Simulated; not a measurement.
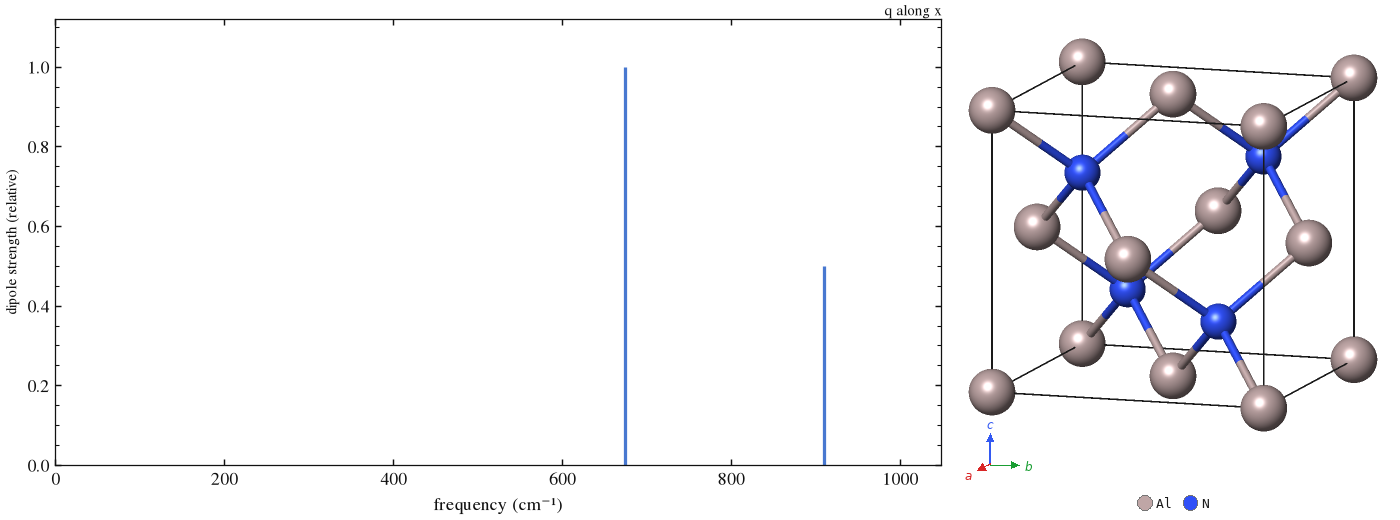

The plot gives the computed polar optical modes, transverse and longitudinal, approaching the zone centre along x for AlN, space group F-43m (No. 216). The spectrum is scaled to its strongest line. The conventional cell is drawn beside the plot.

Structure:
```
Al N
1.0
     0.00000    2.17030    2.17030
     2.17030    0.00000    2.17030
     2.17030    2.17030    0.00000
Al N
1 1
Direct
  0.00000 0.00000 0.00000
  0.75000 0.75000 0.75000
```

Method: optical phonons of an insulator on the approach to the zone centre along x, y and z with the field of polar modes, imaginary frequencies are negative; plane waves with PAW datasets. Level: PBE, no spin polarisation.

wave cutoff 420 eV; k mesh 10×10×10; occupations fixed; pressure 9 GPa.

Which of the stronger lines are transverse and which longitudinal?

Answer. The transverse (TO, twofold) lines lie at 674.9 and the longitudinal (LO) ones at 909.5 cm⁻¹, the same along x, y and z by the cubic symmetry.

The PBE phonon run behind this needed 14 s (wall time) on one thread of Intel Xeon 6975P-C (Granite Rapids), with a peak memory of 0.47 GiB. Command: `dft run input.yaml --threads 1 --pin off --max-ram 3072MiB --backend cpu --events-out ev --progress --plain --runs-dir out`. The host was shared, and the program was a development build.
